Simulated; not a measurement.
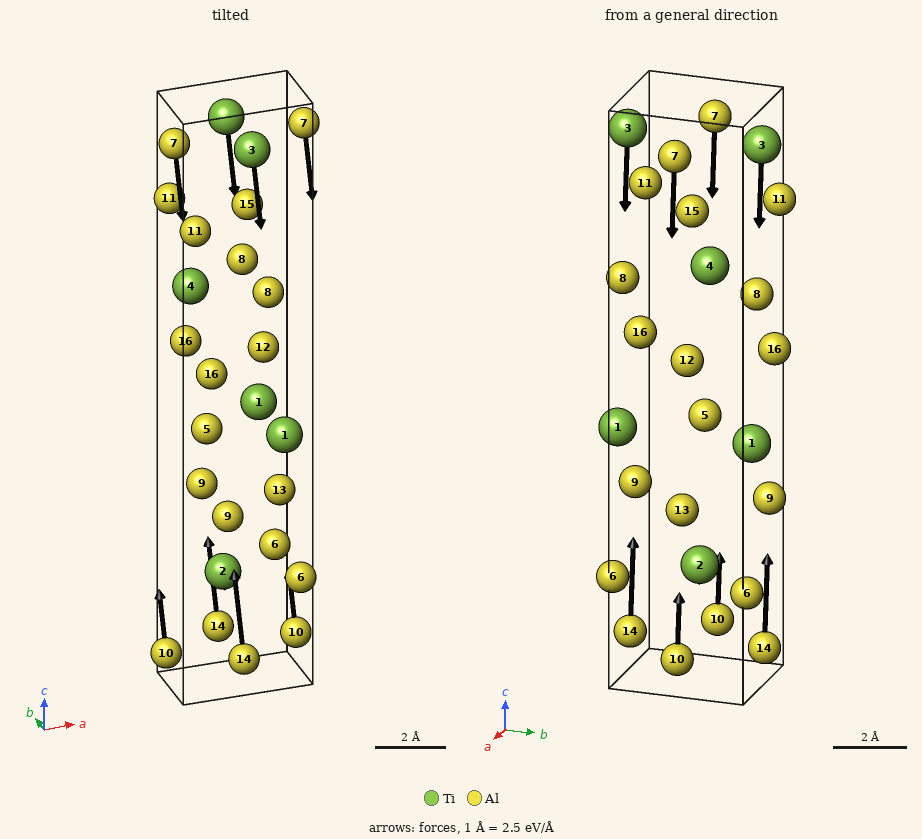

The crystal in a spheres-only representation, seen slightly off an axis and from a general direction. The box is the simulation cell; atoms on or close to its faces, edges and corners are drawn wherever they repeat. The arrows are the computed forces on the atoms.

System: TiAl₃. The calculation used DFT PBE, scalar-relativistic, plane waves, PAW, with a cutoff energy of 420 eV, k-mesh 12×12×3, Gaussian smearing of 0.15 eV, no spin polarisation.

> Are the forces small enough to call this converged?

No. The atoms still feel forces of up to about 5.7 eV/Å, far above a usual threshold of 0.01 to 0.03 eV/Å.

The initial geometry was a structure listed in the Materials Project. The cell was then strained or its atoms displaced on purpose. It was run through an electronic-structure code as a DFT input.

The PBE single point behind this (16 atoms in its input) needed 1.8 min of wall time on 2 threads of Intel Xeon Platinum 8259CL (Skylake/Cascade Lake), with a peak memory of 1.5 GiB. The host was shared with other jobs. The program was a development build.
